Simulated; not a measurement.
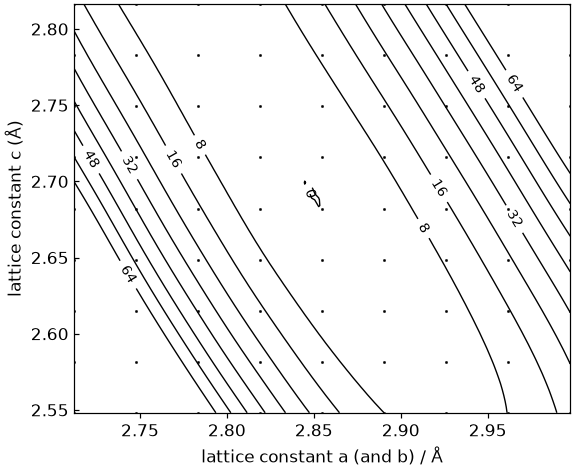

Energy landscape of Cu (I4/mmm, No. 139; 1 atom in the cell). The energy is mapped over the lattice constants a and c of the conventional cell. Coordinates scanned: (1) lattice constant a (and b); (2) lattice constant c. Nothing is relaxed (symmetry fixes all fractional coordinates). Grid: 9 × 9 points. Points are written as (first, second). Energies are in meV/atom, from the lowest grid point. These are results of DFT LDA, scalar-relativistic, plane waves, PAW, not measurements. Settings: cutoff 520 eV, k-mesh 22×22×22, gaussian smearing 0.15 eV, no spin polarisation.

In the figure: contour lines labelled in meV/atom (none above 64), dots at the grid points. Between grid points the surface is interpolated. 

> Describe this landscape.

The lowest grid point is at (2.855 Å, 2.682 Å). The energy also falls towards the edge at (2.783 Å, 2.816 Å) (0.6 meV/atom above the lowest), where a further well may lie outside the range. The highest grid point, (2.712 Å, 2.548 Å), lies 175 meV/atom above the lowest.

Grid values (meV/atom):

| lattice constant c ↓, lattice constant a (and b) → | 2.712 | 2.748 | 2.783 | 2.819 | 2.855 | 2.890 | 2.926 | 2.962 | 2.998 |
| --- | --- | --- | --- | --- | --- | --- | --- | --- | --- |
| 2.816 | 19 | 5 | 1 | 4 | 15 | 33 | 56 | 84 | 117 |
| 2.783 | 29 | 11 | 2 | 2 | 9 | 23 | 43 | 69 | 100 |
| 2.749 | 41 | 18 | 5 | 0 | 4 | 15 | 32 | 55 | 84 |
| 2.716 | 56 | 28 | 10 | 1 | 1 | 8 | 23 | 43 | 68 |
| 2.682 | 73 | 40 | 17 | 4 | 0 | 4 | 15 | 32 | 55 |
| 2.649 | 94 | 55 | 27 | 9 | 1 | 1 | 9 | 23 | 43 |
| 2.615 | 117 | 72 | 39 | 17 | 5 | 1 | 5 | 16 | 32 |
| 2.582 | 144 | 93 | 55 | 28 | 11 | 3 | 3 | 10 | 24 |
| 2.548 | 175 | 118 | 74 | 42 | 20 | 8 | 4 | 8 | 19 |

Each point was launched as `dft run input.yaml --threads 1 --pin off --max-ram 2048MiB --backend cpu --events-out ev --progress --plain --runs-dir out`. The whole map (81 points run) took 4.6 min on 1 thread of AMD EPYC 9R45 96-Core Processor (Zen 5) (shared host).

PAW datasets: the set soft_1.
